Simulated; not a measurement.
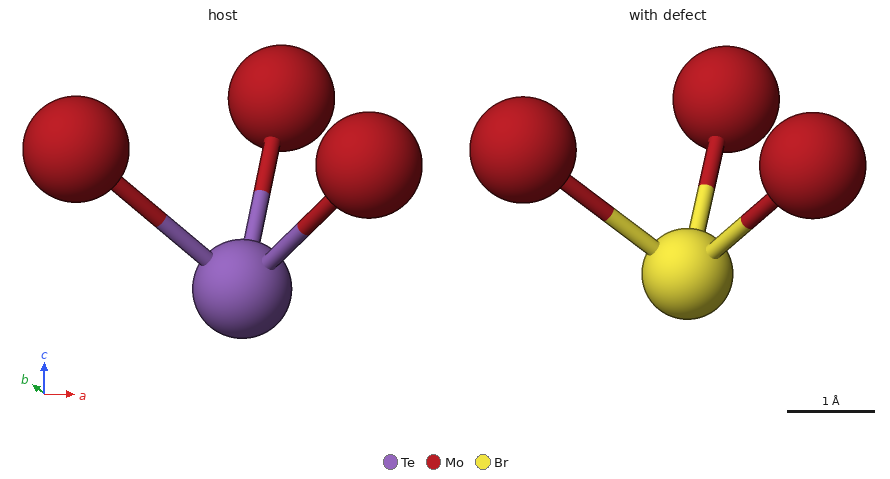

Left: perfect Te2Mo. Right: the same region with one point defect, after relaxing the atoms in a supercell of 42 sites. A ball-and-stick model of the atoms within 3.3 Å of one point, seen slightly off an axis.

All numbers below come from an electronic-structure code, DFT LDA, scalar-relativistic, plane waves, PAW. Set-up: plane-wave cutoff 420 eV; k-point mesh 2 × 2 × 2; occupations gaussian; smearing width 0.01 eV; no spin polarisation. The cell is small and the k-mesh coarse, so the numbers are rough. A uniform background neutralises the charged cell. The axes drawn are those of the host's conventional cell.

Q: What kind of defect was made?

A: A tellurium atom is replaced by bromine.

The charge state of the cell is +1.

Q: How does the lattice respond?

A: In the host the Te atom has 3 Mo at 2.69 Å; the Br atom ends with 3 Mo at 2.55 Å. Of the host's atoms, a tellurium atom moves furthest from its site, by 0.04 Å. The Br atom itself moves 0.18 Å from where it was put.

Wall-clock times with 42 atoms in the input, where recorded: LDA single point, 48 s; LDA relaxation, 7.1 min. They ran on 4 threads of Arm Neoverse V1. This isn't a like-for-like benchmark. The machines were shared, so the times are rough. The program was a development build.
